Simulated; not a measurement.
Start from this file.

```yaml
crystal:
  lattice:
    - [4.24329, 0.00000, 0.00000]
    - [-2.12164, 3.67480, 0.00000]
    - [0.00000, 0.00000, 17.32353]
  atoms:
    - { symbol: Ge, position: [0.33333, 0.66667, 0.90101] }
    - { symbol: Ge, position: [0.66667, 0.33333, 0.09899] }
    - { symbol: Sb, position: [0.00000, 0.00000, 0.68818] }
    - { symbol: Sb, position: [0.00000, 0.00000, 0.31182] }
    - { symbol: Te, position: [0.00000, 0.00000, 0.00000] }
    - { symbol: Te, position: [0.66667, 0.33333, 0.80529] }
    - { symbol: Te, position: [0.33333, 0.66667, 0.19471] }
    - { symbol: Te, position: [0.33333, 0.66667, 0.59000] }
    - { symbol: Te, position: [0.66667, 0.33333, 0.41000] }
```

**What crystal do these data define?**

Its composition is Ge2Sb2Te5. Space group: P-3m1 (No. 164). Lattice: primitive hexagonal. In the cell are 2 Ge, 2 Sb, 5 Te, which makes 1 formula unit. The Ge atoms are each bonded to six Te in an octahedral arrangement at 2.96 to 2.99 Å. Each Sb atom is coordinated by six Te in a distorted octahedral arrangement at 2.98 to 3.18 Å. Te takes three kinds of site: 1a with six Ge in an octahedral arrangement at 2.99 Å; 2d with three Ge and three Sb in a distorted octahedral arrangement (2.96 Å to Ge, 3.18 Å to Sb); 2d with three Sb in a trigonal pyramidal arrangement at 2.98 Å. The contacts within bonding distance build Ge2Sb2Te5 layers parallel to (001).

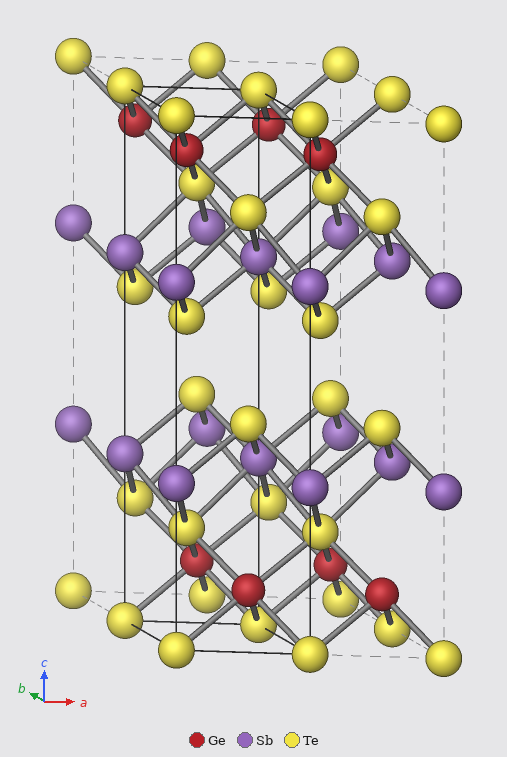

This ball-and-stick model is shown slightly off an axis. The conventional unit cell (solid box) is repeated to 2×2×1 cells. Colours: germanium red, antimony purple, tellurium yellow.

It goes back to a structure listed in the Materials Project. Cell shown after relaxation with DFT, r2SCAN+rVV10, plane waves, PAW.

Timing: the r2SCAN+rVV10 relaxation behind this (9 atoms in its input) needed 92 s (wall time) on 4 threads of Arm Neoverse V1, with a peak memory of 1.8 GiB. The command was `dft run input.yaml --threads 4 --pin off --max-ram 4608MiB --backend cpu --events-out ev --progress --plain --runs-dir out`. The host was shared with other jobs. The program was a development build.
